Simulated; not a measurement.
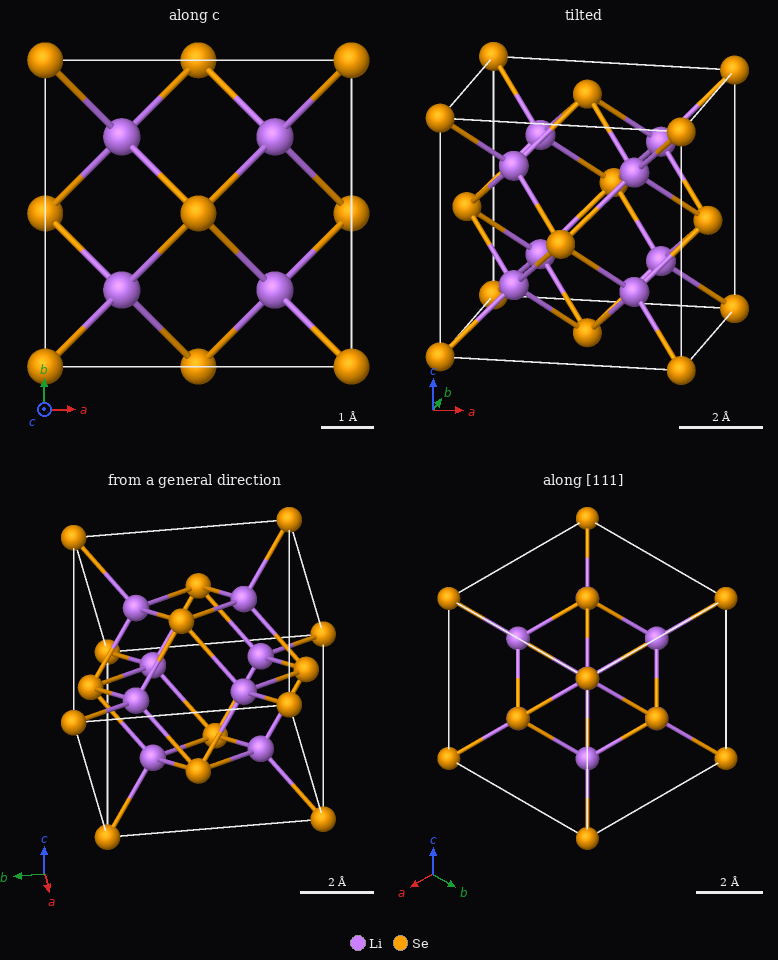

Ball-and-stick drawing of the structure, looking along the c axis, slightly off an axis, from a general direction and along [111]. Atoms at the boundary of the conventional unit cell (the box) are drawn once for each face, edge or corner they touch.

A stick is drawn for Li–Se up to 3.22 Å (cut-off distances).

**Determine the stoichiometry.**

Li2Se. The cell holds 8 Li, 4 Se, counting shared atoms by their share.

**Which of the Bravais lattices applies?**

Face-centred cubic.

**Space group?**

Fm-3m (No. 225), with Li on 8c and Se on 4a.

**Structure type?**

Antifluorite.

**What is the coordination of Li?**

Each Li has four Se in a tetrahedral arrangement at about 2.6 Å.

**Is the bonded network molecular, chain-like, layered or three-dimensional?**

The bonds build a three-dimensional framework.

It derives from a structure listed in the Materials Project. Earlier steps of the study may have refined or changed the cell and positions. It was the input of a calculation with the program.

Run time: the run behind this (3 atoms in its input) took 62 s on one NVIDIA H100 GPU, with 2 threads of AMD EPYC 7R13 (Zen 3). The host was shared, so the time is rough. The program was a development build.
